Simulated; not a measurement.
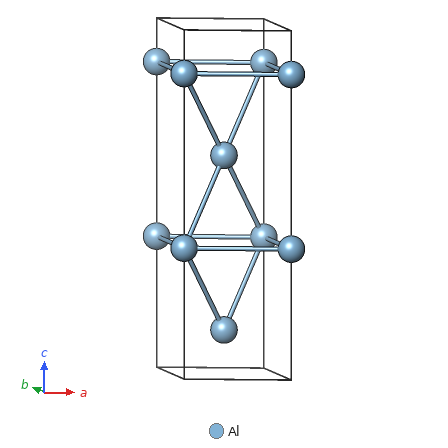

System: Al, space group Im-3m (No. 229). The picture shows the cell.

Starting cell:
```xyz
4
Lattice="-1.5944 1.5944 -1.5944 -1.5944 -1.5944 1.5944 0.0000 6.3775 6.3775" Properties=species:S:1:pos:R:3 pbc="T T T"
Al    0.0000    5.5803    5.5803
Al   -1.5944    0.7972    0.7972
Al    0.0000    2.3916    2.3916
Al   -1.5944    3.9859    3.9859
```

How it was computed, with an electronic-structure code: rigid slide of a crystal across a plane by tilting cell vector c, one fault a cell, unrelaxed, by plane-wave density functional theory with PAW datasets, free energies less that of the undisturbed cell; scalar-relativistic. Level: r2SCAN, no spin polarisation.

```json
{"setting": "wave cutoff", "value": "500 eV"}
{"setting": "k mesh", "value": "22×22×7"}
{"setting": "occupations", "value": "Gaussian"}
{"setting": "smearing width", "value": "0.15 eV"}
{"setting": "k shift", "value": "(0, 0, 0) (mesh steps)"}
{"setting": "start", "value": "relaxed"}
{"setting": "height of the cut", "value": "0 (fraction of cell vector c)"}
{"setting": "slip vector", "value": "(1, 0) (multiples of cell vectors a and b)"}
```

The points at slip 0.6 and 0.8 follow from computed ones by symmetry.

What does the calculation give for the fault energy against slip? The slip takes the values 0.0, 0.1, 0.2, 0.3, 0.4, 0.6, 0.8.

The highest fault energy among the points, a lower bound to the barrier to rigid slip along this vector, is 117 mJ/m² at slip 0.4; no local minimum, hence no metastable fault, shows among the points.

| slip (fraction of the slip vector) | fault energy (mJ/m²) |
| --- | --- |
| 0.0 | 0.0 |
| 0.1 | 11.7 |
| 0.2 | 43.1 |
| 0.3 | 84.6 |
| 0.4 | 117.4 |
| 0.6 | 117.4 |
| 0.8 | 43.1 |

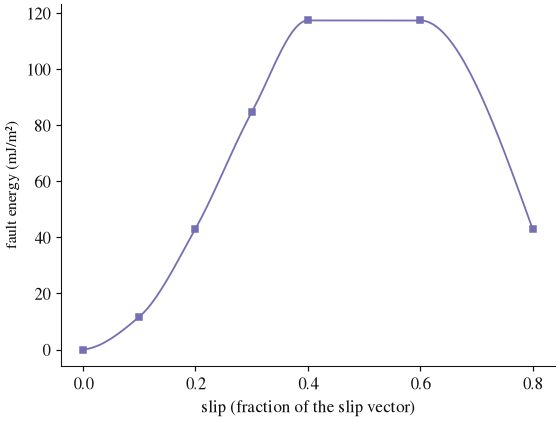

Timing: 5 of the runs behind this (r2SCAN single point; inputs of 4 atoms) took 33 s to 2 min of wall time each (median 84 s), on 2 threads of Arm Neoverse V2. Launch command: `dft run input.yaml --threads 2 --pin off --max-ram 5120MiB --backend cpu --events-out ev --progress --plain --runs-dir out`. The hosts were shared, so the times are rough. The program was a development build.
